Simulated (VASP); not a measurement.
## InAs: geometry relaxation (part 3 of 9)

Continued. System: InAs (P1, 96 atoms in the cell). Method: Kohn-Sham DFT of a periodic cell, PBEsol, VASP PAW PBE potentials, recommended, no spin polarisation (VASP 6.6.1); cutoff 450 eV, 1×1×1 k-mesh, Gaussian smearing of 0.05 eV. The structure derives from a Materials Project entry. The run did not end well. It belongs to a series of runs on one base structure; here: supercell [4, 4, 3], atoms moved at random by about 0.05 A. The settings are looser than a standard set-up, so the numbers are not reference values.

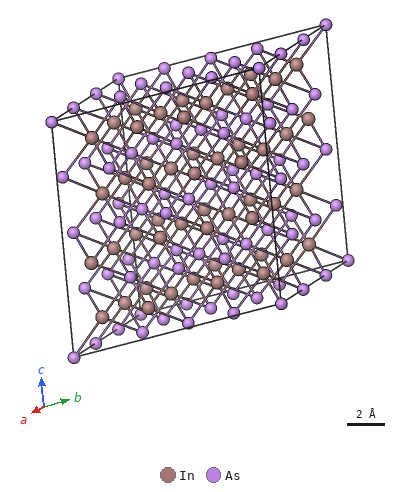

Fig. 1: The starting structure (ball-and-stick view of the reduced cell, seen slightly off an axis).

**Parts of OUTCAR, continued**
```
     0.248353000  0.999218000  0.002757000
     0.245920000  0.001110000  0.341833000
     0.249103000  0.996844000  0.668165000
     0.250780000  0.252416000  0.997364000
     0.245267000  0.254842000  0.330221000
     0.253773000  0.246665000  0.665492000
     0.250280000  0.504486000  0.995925000
     0.246465000  0.504506000  0.334346000
     0.249197000  0.497504000  0.667655000
     0.245918000  0.753311000  0.002075000
     0.248191000  0.751186000  0.333495000
     0.249035000  0.747914000  0.667489000
     0.499866000  0.999264000  0.999459000
     0.500526000  0.001438000  0.331614000
     0.499377000  0.998890000  0.667023000
     0.499714000  0.251638000  0.995986000
     0.500985000  0.249951000  0.329428000
     0.496322000  0.248414000  0.670180000
     0.497949000  0.498369000  0.003636000
     0.496615000  0.500450000  0.335411000
     0.499907000  0.500621000  0.666171000
     0.503669000  0.744760000  0.001406000
     0.502351000  0.746724000  0.332350000
     0.499056000  0.750788000  0.666745000
     0.749591000  0.002178000  0.997950000
     0.749579000  0.000621000  0.330872000
     0.747997000  0.999754000  0.668541000
     0.745554000  0.251758000  0.999809000
     0.748211000  0.251862000  0.330988000
     0.750051000  0.247565000  0.669723000
     0.748047000  0.495547000  0.003762000
     0.744098000  0.504000000  0.338775000
     0.746507000  0.498855000  0.671186000
     0.749711000  0.749116000  0.003358000
     0.749816000  0.747815000  0.335268000
     0.748809000  0.749432000  0.668948000

  ion indices of the primitive-cell ions
   primitive index   ion index
                 1           1
                 2           2
                 3           3
                 4           4
                 5           5
                 6           6
                 7           7
                 8           8
                 9           9
                10          10
                11          11
                12          12
                13          13
                14          14
                15          15
                16          16
                17          17
                18          18
                19          19
                20          20
                21          21
                22          22
                23          23
                24          24
                25          25
                26          26
                27          27
                28          28
                29          29
                30          30
                31          31
                32          32
                33          33
                34          34
                35          35
                36          36
                37          37
                38          38
                39          39
                40          40
                41          41
                42          42
                43          43
                44          44
                45          45
                46          46
                47          47
                48          48
                49          49
                50          50
                51          51
                52          52
                53          53
                54          54
                55          55
                56          56
                57          57
                58          58
                59          59
                60          60
                61          61
                62          62
                63          63
                64          64
                65          65
                66          66
                67          67
                68          68
                69          69
                70          70
                71          71
                72          72
                73          73
                74          74
                75          75
                76          76
                77          77
                78          78
                79          79
                80          80
                81          81
                82          82
                83          83
                84          84
                85          85
                86          86
                87          87
                88          88
                89          89
                90          90
                91          91
                92          92
                93          93
                94          94
                95          95
                96          96

----------------------------------------------------------------------------------------

 KPOINTS: k-points

Automatic generation of k-mesh.
 Grid dimensions read from file:
 generate k-points for:    1    1    1

 Generating k-lattice:

  Cartesian coordinates                     Fractional coordinates (reciprocal lattice)
    -0.043443446  0.043443446  0.043443446     1.000000000  0.000000000  0.000000000
     0.043443446 -0.043443446  0.043443446     0.000000000  1.000000000  0.000000000
     0.057924594  0.057924594 -0.057924594     0.000000000  0.000000000  1.000000000

  Length of vectors
     0.075246255  0.075246255  0.100328340

  Shift w.r.t. Gamma in fractional coordinates (k-lattice)
     0.000000000  0.000000000  0.000000000

 Subroutine IBZKPT returns following result:
 ===========================================

 Found      1 irreducible k-points:

 Following reciprocal coordinates:
            Coordinates               Weight
  0.000000  0.000000  0.000000      1.000000
   k-points           NKPTS =      1   k-points in BZ     NKDIM =      1   number of bands    NBANDS=    518
   number of dos      NEDOS =    301   number of ions     NIONS =     96
   total plane-waves  NPLWV = ******
   dimension x,y,z NGX =   120 NGY =  120 NGZ =   84
   dimension x,y,z NGXF=   240 NGYF=  240 NGZF=  168
   ions per type =              48  48
   NGX,Y,Z   is equivalent  to a cutoff of  12.26, 12.26, 11.44 a.u.
   NGXF,Y,Z  is equivalent  to a cutoff of  24.51, 24.51, 22.88 a.u.
 SYSTEM =  unknown system
   PREC   = accura    normal or accurate (medium, high low for compatibility)
   ISTART =      0    job   : 0-new  1-cont  2-samecut
   ICHARG =      2    charge: 1-file 2-atom 10-const
   ISPIN  =      1    spin polarized calculation?
   LNONCOLLINEAR =      F non collinear calculations
   LSORBIT =      F    spin-orbit coupling
   LASPH  =      T    aspherical Exc in radial PAW
   ENCUT  =  450.0 eV  33.07 Ry    5.75 a.u.  28.15 28.15 21.11*2*pi/ulx,y,z
   NELM   =    100;   NELMIN=  2; NELMDL= -5     # of ELM steps
   EDIFF  = 0.1E-04   stopping-criterion for ELM
   LREAL  =      T    real-space projection
   EDIFFG = -.1E-01   stopping-criterion for IOM
   NSW    =     15    number of steps for IOM
   IBRION =      2    ionic relax: 0-MD 1-quasi-New 2-CG
   NFREE  =      1    steps in history (QN), initial steepest desc. (CG)
   ISIF   =      2    stress and relaxation
   ISYM   =      2    0-nonsym 1-usesym 2-fastsym
   POTIM  = 0.5000    time-step for ionic-motion
   TEBEG  =    0.0;   TEEND  =   0.0 temperature during run
   PSTRESS=    0.0 pullay stress
   NELECT =     864.0000    total number of electrons
   NUPDOWN=      -1.0000    fix difference up-down
   EMIN   =  10.00;   EMAX   =-10.00  energy-range for DOS
   EFERMI =   0.00;   METHOD = LEGACY
   ISMEAR =     0;   SIGMA  =   0.05  broadening in eV -4-tet -1-fermi 0-gaus
   EFERMI_NEDOS =   21; number of points for ismear=-14 and -15
   IALGO  =     38    algorithm
   IMIX   =      4    mixing-type and parameters
     AMIX     =   0.40;   BMIX     =  1.00
     AMIX_MAG =   1.60;   BMIX_MAG =  1.00
  volume/ion in A,a.u.               =      23.82       160.75
  Fermi-wavevector in a.u.,A,eV,Ry     =   1.183505  2.236499 19.057448  1.400683
  Thomas-Fermi vector in A             =   2.319738
   LORBIT       =      0    0 simple, 1 ext, 2 COOP (PROOUT), +10 PAW based schemes
   GGA     = PS    functional components
   LHFCALC =     F    Hartree Fock is set to
   AEXX    =    0.0000 exact exchange contribution
   IVDW    =     0    specifies the selected vdW correction
   LEPSILON=     F    determine dielectric tensor
   LRPA    =     F    only Hartree local field effects (RPA)
 conjugate gradient relaxation of ions
 non-spin polarized calculation
 Gauss-broadening in eV      SIGMA  =   0.05
  energy-cutoff  :      450.00
  volume of cell :     2286.80
 maximum number of plane-waves:     24832
 NGX is ok and might be reduce to   120
   NGX = 57   NGY = 57   NGZ = 43

--------------------------------------- Ionic step        1  -------------------------------------------

 number of electron     864.0000004 magnetization

 Free energy of the ion-electron system (eV)
  ---------------------------------------------------
  ext. energy  EPLUGINS =         0.00000000
  ---------------------------------------------------
  free energy    TOTEN  =      -380.65949577 eV

  energy without entropy =     -380.45611583  energy(sigma->0) =     -380.55780580

------------------------ aborting loop because EDIFF is reached ----------------------------------------

  FORCE on cell =-STRESS in cart. coord.  units (eV):
  Direction    XX          YY          ZZ          XY          YZ          ZX
  --------------------------------------------------------------------------------------
  -------------------------------------------------------------------------------------
  Total      -14.1242429    -13.6132315    -55.3409234     18.4592721      2.1320697      2.7186913
  in kB       -9.8957173     -9.5376928    -38.7729194     12.9329224      1.4937692      1.9047676
  external PRESSURE =     -19.4021098 kB  Pullay stress =       0.0000000 kB

 VOLUME and BASIS-vectors are now :
 -----------------------------------------------------------------------------
  energy-cutoff  :      450.00
  volume of cell :     2286.80
      direct lattice vectors                 reciprocal lattice vectors
     0.000000000 11.509216000 11.509216000    -0.043443446  0.043443446  0.043443446
    11.509216000  0.000000000 11.509216000     0.043443446 -0.043443446  0.043443446
     8.631912000  8.631912000  0.000000000     0.057924594  0.057924594 -0.057924594

 POSITION                                       TOTAL-FORCE (eV/Angst)
 -----------------------------------------------------------------------------------
      2.88767      2.90195      2.88721        -0.054408     -0.020747     -0.039221
      5.71551      5.78177      2.89069         0.263159     -0.073204     -0.041384
      8.61581      8.64935      2.88824         0.079403     -0.038561     -0.039155
      5.76343      2.87815      5.77101         0.002292     -0.088413     -0.033702
      8.60982      5.74972      5.74014         0.119905      0.076620     -0.023158
     11.52718      8.63310      5.74584        -0.099373     -0.021754     -0.003556
      8.60846      2.86958      8.63215        -0.016673      0.030510     -0.095754
     11.50094      5.79343      8.66211         0.051551     -0.202649     -0.098419
     14.30519      8.57524      8.62668         0.147509      0.167654      0.002536
     11.49656      2.88372     11.51574         0.098751     -0.063134     -0.105196
     14.45005      5.72124     11.49788        -0.104469      0.040443      0.043165
     17.32511      8.65132     11.52912        -0.152815     -0.121816     -0.091219
      2.86188      5.70517      5.75963        -0.052104      0.184999      0.002646
      5.75788      8.59509      5.73411        -0.007731      0.117980     -0.022639
      8.62975     11.48088      5.75166         0.074269      0.090358     -0.004276
      5.75747      5.75567      8.61672        -0.014814     -0.033010      0.002928
      8.64973      8.65865      8.64155        -0.096304     -0.043529     -0.072891
     11.48467     11.53116      8.61687         0.079111     -0.053413      0.038272
      8.65829      5.72245     11.53665        -0.065522      0.130926     -0.163642
     11.50861      8.59446     11.49980         0.033367      0.080214      0.018509
     14.38814     11.51740     11.47975        -0.038843     -0.089866      0.101515
     11.47599      5.76059     14.37251         0.030704      0.074245      0.026013
     14.39358      8.65469     14.33705        -0.041227     -0.010657      0.084014
     17.27146     11.54596     14.37760        -0.072841     -0.081363     -0.008575
      2.85297      8.65447      8.63951         0.059031     -0.090108     -0.061889
      5.78148     11.49886      8.58745        -0.038178      0.042775      0.106430
      8.62861     14.37315      8.65517         0.085113      0.036998     -0.121118
      5.76041      8.58298     11.47335         0.014208      0.073972      0.083728
      8.65842     11.52962     11.49001        -0.034260     -0.045670      0.006921
     11.50918     14.39989     11.52327         0.061873     -0.057705     -0.123393
      8.65820      8.63961     14.38368        -0.141138     -0.061485     -0.038068
     11.50145     11.54089     14.31900         0.157456     -0.097228      0.237233
     14.38237     14.38751     14.34376        -0.031334     -0.017347      0.051668
     11.51921      8.61237     17.28970        -0.018740      0.051622     -0.132025
     14.38276     11.52929     17.30039         0.036874     -0.023151     -0.117731
     17.27531     14.36024     17.21840        -0.027134      0.027418      0.100008
      2.92991     11.50588     11.48856        -0.113199     -0.012699      0.082080
      5.75893     14.38077     11.53478         0.046736     -0.030130     -0.167850
      8.63293     17.26423     11.48777         0.074511      0.060801      0.122564
      5.76869     11.47820     14.40649        -0.009994      0.029748     -0.065100
      8.67763     14.34077     14.31253        -0.095110      0.126733      0.189025
     11.52772     17.34026     14.35649        -0.080626     -0.146137      0.065177
      8.59440     11.52689     17.23861         0.042756     -0.073018      0.033913
     11.49404     14.37607     17.27979         0.055109     -0.029373     -0.023335
     14.37437     17.27216     17.25853        -0.003420     -0.050340     -0.027097
     11.48388     11.49962     20.11261         0.009577      0.039356      0.011434
     14.38672     14.35280     20.10834         0.013533      0.012219      0.024281
     17.30753     17.26223     20.13952        -0.084325     -0.058539     -0.013269
      0.01534     11.49659     11.50236         0.199029     -0.018601      0.013722
     14.39927     14.39499     22.98365        -0.029375      0.051381     -0.066404
      5.77961     17.24611     11.47753        -0.027761      0.033060     -0.108286
     11.48220      8.62019      2.92611        -0.072650      0.014308      0.000401
      5.71934     14.39132     14.32238         0.039878      0.007534     -0.003514
      8.63186      5.78159      2.87020        -0.113856     -0.168901     -0.054553
     14.36764      8.63885      5.77561         0.214072      0.063377      0.015967
      8.65183      2.93648      5.76088         0.001824     -0.119558     -0.057266
     11.49145      5.75082      5.75243         0.079466      0.131647     -0.031439
     17.26709      8.63101      8.63714         0.174468     -0.090793      0.025891
     11.45909      2.90219      8.61467         0.088399      0.006602      0.036726
     14.35133      5.77374      8.67143        -0.047323      0.003681      0.020127
     11.52401      2.88215     14.35856         0.131529      0.081416      0.045879
      2.96345      5.78102      2.84312        -0.143078     -0.051997     -0.019556
     17.24043      8.63452     14.33987         0.025194      0.159111     -0.006915
     11.51427     11.49544      5.79139        -0.019983     -0.093761      0.010896
      5.78347      5.67327      5.75586        -0.037785     -0.037440      0.100616
      8.58339      8.66520      5.75965        -0.163051     -0.091091      0.041273
     14.40298     11.47726      8.68676         0.041519     -0.052818      0.023574
      8.69251      5.72266      8.64309        -0.075663      0.002818      0.093408
     11.48902      8.63120      8.59394        -0.086159      0.237907     -0.075169
      8.68793      2.84823     11.50034         0.058791     -0.010126      0.129460
     11.52426      5.73518     11.50205        -0.028920      0.012453      0.126578
     14.36961      8.62790     11.47410        -0.024640      0.072253     -0.047949
     20.12799     14.38031     17.25381         0.029260      0.023566     -0.040467
      2.87901      8.62312      5.77721         0.097414     -0.173822      0.070184
     17.25412     11.50512     17.24388        -0.209999     -0.023110     -0.031394
     11.49342     14.34858      8.64747        -0.028053     -0.014452      0.043764
      5.72033      8.60954      8.64268        -0.011207     -0.127287      0.024072
      8.64399     11.49721      8.57133        -0.196444     -0.042232      0.060286
      5.76722      5.76239     11.46684         0.140568     -0.090260     -0.035980
      8.65503      8.61089     11.47544         0.104648     -0.032031      0.059158
     11.51208     11.50387     11.51529        -0.007953      0.023297     -0.186807
      8.58374      5.80897     14.36844         0.089968     -0.098080      0.009811
     11.46302      8.65048     14.37587         0.104992     -0.073270      0.144265
     14.39627     11.49903     14.38472        -0.053222     -0.076371     -0.071208
      8.63928     17.24142      8.65227        -0.004300     -0.015675     -0.101948
      2.86321     11.48312      8.63421         0.011945      0.090277     -0.002138
     17.27717     14.37965     20.11524        -0.185462      0.004940      0.089180
     11.52780     17.21101     11.47828        -0.085975      0.036573      0.017368
      5.75579     11.46838     11.51006        -0.025876      0.123058     -0.093979
      8.63027     14.41349     11.48178        -0.136908     -0.118707      0.056581
      5.73583      8.64191     14.31279         0.129463      0.189800     -0.086900
      8.72492     11.48826     14.36463        -0.188946      0.176673     -0.046652
     11.53505     14.38533     14.33314         0.058016      0.119997      0.021571
      8.65072      8.65757     17.25032         0.006310      0.100604      0.053071
     11.50077     11.52380     17.23656         0.048122      0.073247      0.018696
     14.39968     14.39250     17.24358        -0.012499      0.020254      0.115604
 -----------------------------------------------------------------------------------
    total drift:                                0.013753      0.031891     -0.031607

  FREE ENERGIE OF THE ION-ELECTRON SYSTEM (eV)
  ---------------------------------------------------
  free  energy   TOTEN  =      -380.6594957720 eV

  energy  without entropy=     -380.4561158323  energy(sigma->0) =     -380.55780580

--------------------------------------- Ionic step        2  -------------------------------------------

 number of electron     864.0000026 magnetization

------------------------ aborting loop because EDIFF is reached ----------------------------------------
```

The PBEsol relaxation behind this (96 atoms in its input) lasted 24 min of wall time on one NVIDIA H100 GPU, with one MPI rank of AMD EPYC 7R13 (Zen 3). Command: `mpirun -np 1 vasp_gam > vasp.out`. The host was shared with other jobs.
